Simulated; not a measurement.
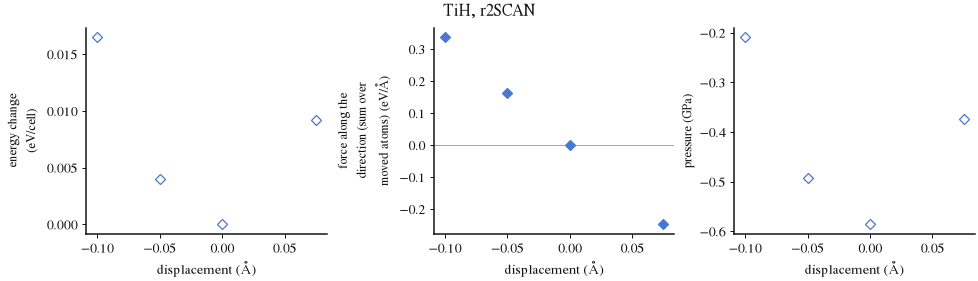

The picture above shows the energy change, force along the direction (sum over moved atoms) and pressure against displacement for TiH, space group Fm-3m (No. 225).

Cell as given: a = 2.955 Å, b = 2.955 Å, c = 2.955 Å, α = 60.00°, β = 60.00°, γ = 60.00°; 2 atoms.

Calculation: all atoms of one element of a crystal moved along a line, all else fixed, by plane-wave density functional theory with PAW datasets, free energies less that of the undisturbed cell, pressure positive in compression; scalar-relativistic. Level: r2SCAN, no spin polarisation.

- wave cutoff: 500 eV
- k mesh: 20×20×20
- occupations: Gaussian
- smearing width: 0.15 eV
- k shift: (0, 0, 0) (mesh steps)
- start: as given
- moved element: Ti
- direction: (0, 0, 1) (Cartesian unit vector)

Tabulate the plotted points.

```csv
displacement (Å),energy change (eV/cell),force along the direction (sum over moved atoms) (eV/Å),pressure (GPa)
-0.100,0.0165,0.3373,-0.209
-0.050,0.0040,0.1629,-0.492
0.000,0.0000,0.0000,-0.586
0.075,0.0092,-0.2480,-0.375
```

Limits of the calculation: reference crystal is not relaxed.

Run times: 4 of the runs behind this (r2SCAN single point; inputs of 2 atoms) took 3 to 11 s of wall time each, on one thread (processor not recorded). The program was a development build.
